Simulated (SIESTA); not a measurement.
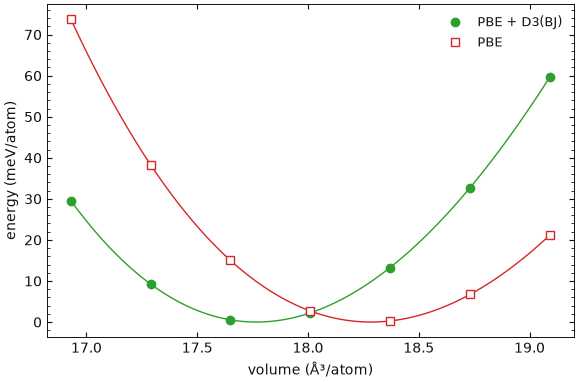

Plotted: energy against volume, with one curve for each functional, for Ta (space group Im-3m).

Method: DFT in numerical atomic orbitals with pseudopotentials, no spin polarisation; energies at scaled volumes of the given cell, shape and fractions fixed, counted from the fit's minimum, third-order Birch-Murnaghan fit (SIESTA 5.4.2). All runs: no spin polarisation.

- k mesh: 11×11×11
- occupations: Fermi–Dirac
- smearing width: 0.05 eV
- potentials: PseudoDojo 0.4 standard, converted to PSML, two zetas on semicore shells

### Order the curves by fitted equilibrium volume, smallest first.

PBE + D3(BJ) 17.767, PBE 18.284 Å³/atom.

### Order the curves by fitted bulk modulus, smallest first.

PBE 205.4, PBE + D3(BJ) 220.1 GPa.

Keep in mind: mulliken charges mean little with such far-reaching orbitals (PBE); short basis over semicore shells.

Cost: 9 timed runs behind this needed 29 s to 4.2 min of wall time each (median 31 s), on one thread of Arm Neoverse V1 or Intel Xeon Platinum 8488C (Sapphire Rapids). The hosts were shared with other jobs.
